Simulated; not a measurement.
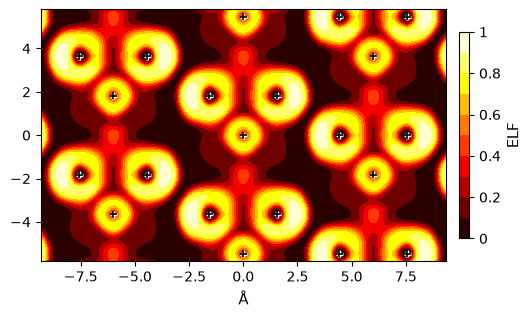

The electron localisation function on a plane through atoms (crosses mark nuclei in the plane).

The calculation used DFT PBE+D3(BJ), scalar-relativistic, plane waves, PAW.

Candidates:
A. Te2Mo (slab), a = 3.39 Å, b = 6.33 Å, c = 34.22 Å, α = 90.00°, β = 90.00°, γ = 90.00°. Computed without spin polarisation.
B. MoS2, a = 3.15 Å, b = 3.15 Å, c = 17.99 Å, α = 90.00°, β = 90.00°, γ = 120.00°. Space group R3m; computed without spin polarisation.

**Which system is this?**

Candidate B: MoS2 on the (110) plane of the conventional cell, which holds Mo and S. Mo–S (2.40 Å): the ELF peaks at about 0.85 in the valence shell of S, 0.8 Å from its nucleus, and is about 0.45 at the midpoint.

Time and hardware: of two timed runs behind this (PBE+D3(BJ) cell relaxation), the shorter took 61 s of wall time and the longer 5.8 min, on 4 threads of Arm Neoverse N1. Shared hosts; development build.
